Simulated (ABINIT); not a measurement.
Run report: SnTe, geometry relaxation (part 1 of 2)

SnTe (2 atoms in the cell), computed with Kohn-Sham DFT of a periodic cell, LDA, PseudoDojo NC SR LDA v0.4.1 standard, no spin polarisation (ABINIT 10.8.3).

The structure derives from a Materials Project entry.

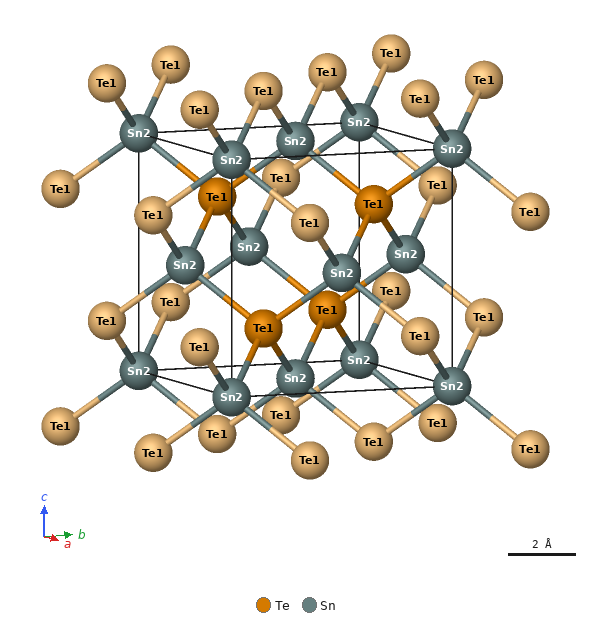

Fig. 1: The input geometry (ball-and-stick view of the cell 4 times as large as that of the calculation, set on its symmetry axes, seen slightly off an axis; neighbours outside the cell are drawn fainter; atoms are numbered from 1 in the order of the input). An atom can appear more than once, as a periodic image.

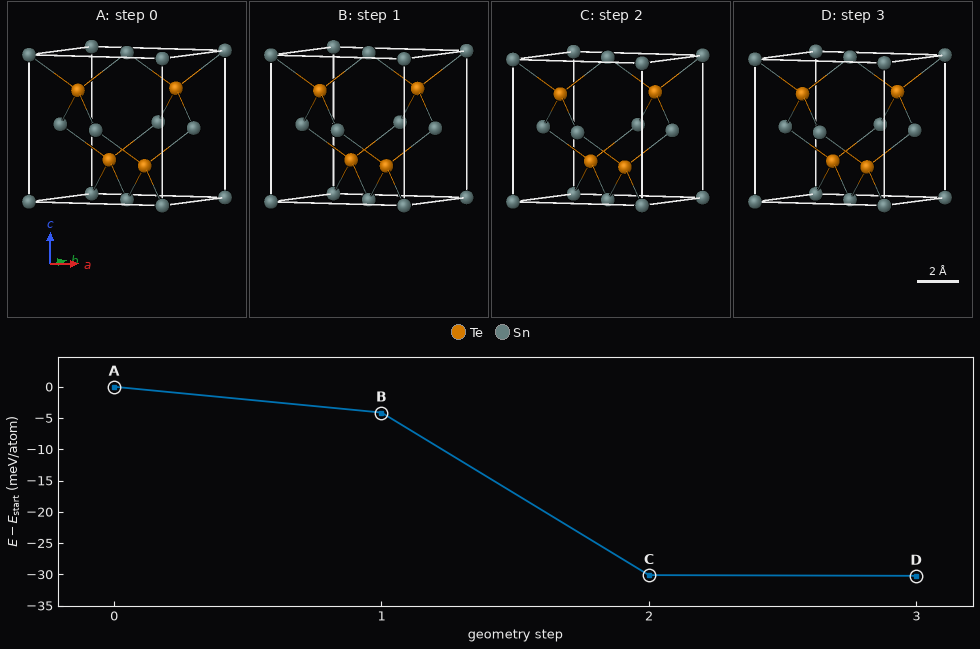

Fig. 2: Frames of the relaxation (ball-and-stick view of the cell 4 times as large as that of the calculation, set on its symmetry axes, seen at an oblique angle) above the curves, on which the letters mark them (steps are counted from 0).

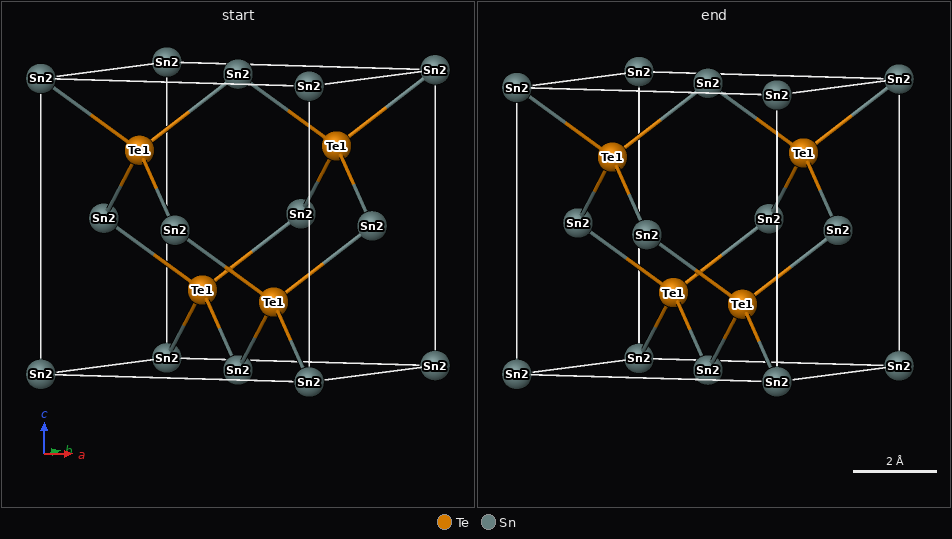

Fig. 3: Before (left) and after (right) the relaxation, at one scale (ball-and-stick view of the cell 4 times as large as that of the calculation, set on its symmetry axes, seen at an oblique angle). After 3 geometry steps the energy has fallen by 30.2 meV per atom. All forces vanish by symmetry, so only the cell relaxes. No atom moves by more than 0.005 Å relative to the cell. The volume changes by −8.9 %, with a = b = c 7.222 → 7.002 Å (−3.1 %). Among the contacts that change: Te1–Sn2 3.127 → 3.032 Å. The space group stays F-43m (No. 216). (Atoms are counted from 1 in the order of the input.)

The input and output of the run follow.

**Input**
```
pp_dirpath "./"
pseudos "Te.upf, Sn.upf"

acell 3*1.0 Angstrom
rprim
     0.0000000000     3.6111460000     3.6111460000
     3.6111460000     0.0000000000     3.6111460000
     3.6111460000     3.6111460000     0.0000000000
ntypat 2
znucl 52 50
natom 2
typat 1 2
chkprim 0
chksymtnons 0
tolsym 1.0e-6
xred
            1/4            1/4            1/4
            0.0            0.0            0.0

ecut 40.0
ecutsm 0.5

kptopt 1
ngkpt 5 5 5
nshiftk 1
shiftk 0.0 0.0 0.0

ixc 7

nband 19
occopt 3
tsmear 0.00183747

nstep 80
tolvrs 1.0e-12

iomode 3
prteig 0
prtebands 0
prtwf 0
prtden 0

ionmov 2
optcell 2
ntime 50
tolmxf 2.0e-5
dilatmx 1.08
```

Launched with:
```bash
abinit run.abi > log 2>&1
```

**What the program printed**
```
.Version 10.8.3 of ABINIT
 Symmetries : space group F-4 3 m (#216); Bravais cF (face-center cubic)
================================================================================
 Values of the parameters that define the memory need of the present run
     intxc =       0    ionmov =       2      iscf =       7    lmnmax =       6
     lnmax =       6     mgfft =      60  mpssoang =       3    mqgrid =    3001
     natom =       2  nloc_mem =       1    nspden =       1   nspinor =       1
    nsppol =       1      nsym =      24    n1xccc =    2501    ntypat =       2
    occopt =       3   xclevel =       1
       mpw =        9700          nfft =      216000          nkpt =          10
================================================================================
================================================================================

--------------------------------------------------------------------------------
------------- Echo of variables that govern the present computation ------------
--------------------------------------------------------------------------------
 -outvars: echo values of preprocessed input variables --------
            acell      1.8897261259E+00  1.8897261259E+00  1.8897261259E+00 Bohr
              amu      1.27600000E+02  1.18710000E+02
          chkprim           0
      chksymtnons           0
          dilatmx      1.08000000E+00
             ecut      4.00000000E+01 Hartree
           ecutsm      5.00000000E-01 Hartree
           ionmov           2
              ixc           7
         kptrlatt        5    0    0      0    5    0      0    0    5
          kptrlen      4.82535108E+01
            natom           2
            nband          19
            ngfft          60      60      60
             nkpt          10
            nstep          80
             nsym          24
            ntime          50
           ntypat           2
           occopt           3
          optcell           2
           prtden           0
        prtebands           0
           prteig           0
            prtwf           0
            rprim      0.0000000000E+00  3.6111460000E+00  3.6111460000E+00
                       3.6111460000E+00  0.0000000000E+00  3.6111460000E+00
                       3.6111460000E+00  3.6111460000E+00  0.0000000000E+00
          spgroup         216
           tolmxf      2.00000000E-05
           tolsym      1.00000000E-06
           tolvrs      1.00000000E-12
           tsmear      1.83747000E-03 Hartree
            typat      1  2
           xangst      1.8055730000E+00  1.8055730000E+00  1.8055730000E+00
                       0.0000000000E+00  0.0000000000E+00  0.0000000000E+00
            xcart      3.4120384703E+00  3.4120384703E+00  3.4120384703E+00
                       0.0000000000E+00  0.0000000000E+00  0.0000000000E+00
             xred      2.5000000000E-01  2.5000000000E-01  2.5000000000E-01
                       0.0000000000E+00  0.0000000000E+00  0.0000000000E+00
            znucl       52.00000   50.00000

================================================================================

 chkinp: Checking input parameters for consistency.

================================================================================
== DATASET  1 ==================================================================

--- !DatasetInfo
iteration_state: {dtset: 1, }
dimensions: {natom: 2, nkpt: 10, mband: 19, nsppol: 1, nspinor: 1, nspden: 1, mpw: 9700, }
cutoff_energies: {ecut:  40.0, pawecutdg:  -1.0, }
electrons: {nelect:   3.00000000E+01, charge:   0.00000000E+00, occopt:   3.00000000E+00, tsmear:   1.83747000E-03, }
meta: {optdriver: 0, ionmov: 2, optcell: 2, iscf: 7, paral_kgb: 0, }
...

 Exchange-correlation functional for the present dataset will be:
  LDA: Perdew-Wang 92 LSD fit to Ceperley-Alder data - ixc=7
  J.P.Perdew and Y.Wang, PRB 45, 13244 (1992)

 Real(R)+Recip(G) space primitive vectors, cartesian coordinates (Bohr,Bohr^-1):
 R(1)=  0.0000000  6.8240769  6.8240769  G(1)= -0.0732700  0.0732700  0.0732700
 R(2)=  6.8240769  0.0000000  6.8240769  G(2)=  0.0732700 -0.0732700  0.0732700
 R(3)=  6.8240769  6.8240769  0.0000000  G(3)=  0.0732700  0.0732700 -0.0732700
 Unit cell volume ucvol=  6.3556759E+02 bohr^3
 Angles (23,13,12)=  6.00000000E+01  6.00000000E+01  6.00000000E+01 degrees

 getcut: wavevector=  0.0000  0.0000  0.0000  ngfft=  60  60  60
         ecut(hartree)=     46.656   => boxcut(ratio)=   2.02196

--- Pseudopotential description ------------------------------------------------
- pspini: atom type   1  psp file is ./Te.upf
  52.00000  16.00000  180309                  znucl, zion, pspdat
12 -1012 2 -1 1278                            pspcod,pspxc,lmax,lloc,mmax
     nproj     2     2     2

- pspini: atom type   2  psp file is ./Sn.upf
  50.00000  14.00000  180309                  znucl, zion, pspdat
12 -1012 2 -1 1608                            pspcod,pspxc,lmax,lloc,mmax
     nproj     2     2     2

   2.05907911E+03                                ecore*ucvol(ha*bohr**3)
--------------------------------------------------------------------------------

================================================================================

=== [ionmov= 2] Broyden-Fletcher-Goldfarb-Shanno method (forces)
================================================================================

--- Iteration: ( 1/50) Internal Cycle: (1/1)
--------------------------------------------------------------------------------

---SELF-CONSISTENT-FIELD CONVERGENCE--------------------------------------------

--- !BeginCycle
iteration_state: {dtset: 1, itime: 1, icycle: 1, }
solver: {iscf: 7, nstep: 80, nline: 4, wfoptalg: 0, }
tolerances: {tolvrs: 1.00E-12, }
...

     iter   Etot(hartree)      deltaE(h)  residm     vres2
 ETOT  1  -182.20872313059    -1.822E+02 4.488E-01 3.390E+02
 ETOT  2  -183.18479261864    -9.761E-01 1.209E-02 2.005E+02
 ETOT  3  -183.19946645542    -1.467E-02 5.047E-04 1.669E+01
 ETOT  4  -183.20070073890    -1.234E-03 3.294E-04 3.643E-01
 ETOT  5  -183.20069932162     1.417E-06 3.954E-05 2.194E-01
 ETOT  6  -183.20071546833    -1.615E-05 2.572E-05 2.343E-02
 ETOT  7  -183.20071784676    -2.378E-06 2.955E-06 4.836E-04
 ETOT  8  -183.20071788808    -4.132E-08 2.025E-06 3.308E-05
 ETOT  9  -183.20071789112    -3.037E-09 2.101E-07 1.068E-06
 ETOT 10  -183.20071789112    -5.343E-12 1.509E-07 5.560E-08
 ETOT 11  -183.20071789114    -2.018E-11 1.583E-08 7.650E-10
 ETOT 12  -183.20071789115    -1.239E-11 1.157E-08 4.884E-12
 ETOT 13  -183.20071789115     1.137E-13 1.220E-09 1.704E-13

 At SCF step   13       vres2   =  1.70E-13 < tolvrs=  1.00E-12 =>converged.

 Cartesian components of stress tensor (hartree/bohr^3)
  sigma(1 1)=  7.40750393E-05  sigma(3 2)=  0.00000000E+00
  sigma(2 2)=  7.40750393E-05  sigma(3 1)=  0.00000000E+00
  sigma(3 3)=  7.40750393E-05  sigma(2 1)=  0.00000000E+00

--- !ResultsGS
iteration_state: {dtset: 1, itime: 1, icycle: 1, }
comment   : Summary of ground state results
lattice_vectors:
- [  0.0000000,   6.8240769,   6.8240769, ]
- [  6.8240769,   0.0000000,   6.8240769, ]
- [  6.8240769,   6.8240769,   0.0000000, ]
lattice_lengths: [   9.65070,    9.65070,    9.65070, ]
lattice_angles: [ 60.000,  60.000,  60.000, ] # degrees, (23, 13, 12)
lattice_volume:   6.3556759E+02
convergence: {deltae:  1.137E-13, res2:  1.704E-13, residm:  1.220E-09, diffor: null, }
etotal    :  -1.83200718E+02
entropy   :   0.00000000E+00
fermie    :   6.77507448E-02
cartesian_stress_tensor: # hartree/bohr^3
- [  7.40750393E-05,   0.00000000E+00,   0.00000000E+00, ]
- [  0.00000000E+00,   7.40750393E-05,   0.00000000E+00, ]
- [  0.00000000E+00,   0.00000000E+00,   7.40750393E-05, ]
pressure_GPa:  -2.1794E+00
xred      :
- [  2.5000E-01,   2.5000E-01,   2.5000E-01, Te]
- [  0.0000E+00,   0.0000E+00,   0.0000E+00, Sn]
cartesian_forces: # hartree/bohr
- [ -2.15786013E-30,   3.08265733E-31,   1.54132867E-30, ]
- [  2.15786013E-30,  -3.08265733E-31,  -1.54132867E-30, ]
force_length_stats: {min:   2.66965956E-30, max:   2.66965956E-30, mean:   2.66965956E-30, }
...

 Integrated electronic density in atomic spheres:
 ------------------------------------------------
 Atom  Sphere_radius  Integrated_density
    1        2.00000         11.95534450
    2        2.00000         10.54387520

---OUTPUT-----------------------------------------------------------------------

 Cartesian coordinates (xcart) [bohr]
  3.41203847033369E+00  3.41203847033369E+00  3.41203847033369E+00
  0.00000000000000E+00  0.00000000000000E+00  0.00000000000000E+00
 Reduced coordinates (xred)
  2.50000000000000E-01  2.50000000000000E-01  2.50000000000000E-01
  0.00000000000000E+00  0.00000000000000E+00  0.00000000000000E+00
 Cartesian forces (fcart) [Ha/bohr]; max,rms= 2.15786E-30 1.54133E-30 (free atoms)
 -2.15786013143712E-30  3.08265733062446E-31  1.54132866531223E-30
  2.15786013143712E-30 -3.08265733062446E-31 -1.54132866531223E-30
 Gradient of E wrt nuclear positions in reduced coordinates (gred)
 -1.26217744835362E-29  4.20725816117873E-30  1.26217744835362E-29
  1.26217744835362E-29 -4.20725816117873E-30 -1.26217744835362E-29
 Scale of Primitive Cell (acell) [bohr]
  1.88972612590778E+00  1.88972612590778E+00  1.88972612590778E+00
 Real space primitive translations (rprimd) [bohr]
  0.00000000000000E+00  6.82407694066738E+00  6.82407694066738E+00
  6.82407694066738E+00  0.00000000000000E+00  6.82407694066738E+00
  6.82407694066738E+00  6.82407694066738E+00  0.00000000000000E+00
 Unitary Cell Volume (ucvol) [Bohr^3]=  6.35567586055653E+02
 Angles (23,13,12)= [degrees]
  6.00000000000000E+01  6.00000000000000E+01  6.00000000000000E+01
 Lengths [Bohr]
  9.65070216016931E+00  9.65070216016931E+00  9.65070216016931E+00
 Stress tensor in cartesian coordinates (strten) [Ha/bohr^3]
  7.40750392814338E-05  0.00000000000000E+00  0.00000000000000E+00
  0.00000000000000E+00  7.40750392814338E-05  0.00000000000000E+00
  0.00000000000000E+00  0.00000000000000E+00  7.40750392814338E-05
 Total energy (etotal) [Ha]= -1.83200717891154E+02

--- Iteration: ( 2/50) Internal Cycle: (1/1)
--------------------------------------------------------------------------------

---SELF-CONSISTENT-FIELD CONVERGENCE--------------------------------------------

--- !BeginCycle
iteration_state: {dtset: 1, itime: 2, icycle: 1, }
solver: {iscf: 7, nstep: 80, nline: 4, wfoptalg: 0, }
tolerances: {tolvrs: 1.00E-12, }
...

     iter   Etot(hartree)      deltaE(h)  residm     vres2
 ETOT  1  -183.19901248309    -1.832E+02 1.110E-06 3.685E+01
 ETOT  2  -183.20078411123    -1.772E-03 6.863E-07 4.641E+00
 ETOT  3  -183.20099014053    -2.060E-04 5.998E-06 8.991E-01
 ETOT  4  -183.20102033282    -3.019E-05 7.764E-07 5.348E-02
 ETOT  5  -183.20102130536    -9.725E-07 1.393E-07 1.102E-03
 ETOT  6  -183.20102136251    -5.716E-08 1.532E-08 4.396E-05
 ETOT  7  -183.20102136566    -3.147E-09 3.216E-09 2.417E-06
 ETOT  8  -183.20102136573    -6.534E-11 3.799E-10 4.357E-07
 ETOT  9  -183.20102136575    -2.038E-11 7.611E-11 4.191E-08
 ETOT 10  -183.20102136572     2.436E-11 8.714E-12 1.087E-09
 ETOT 11  -183.20102136571     1.396E-11 2.398E-12 6.112E-12
 ETOT 12  -183.20102136571     8.811E-13 3.019E-13 1.681E-13

 At SCF step   12       vres2   =  1.68E-13 < tolvrs=  1.00E-12 =>converged.

 Cartesian components of stress tensor (hartree/bohr^3)
  sigma(1 1)=  6.94650333E-05  sigma(3 2)=  0.00000000E+00
  sigma(2 2)=  6.94650333E-05  sigma(3 1)=  0.00000000E+00
  sigma(3 3)=  6.94650333E-05  sigma(2 1)=  0.00000000E+00
```

Timing: the LDA cell relaxation behind this (2 atoms in its input) needed 3.3 min of wall time on one thread of Intel Xeon 6975P-C (Granite Rapids). The host was shared with other jobs, which can slow a run.
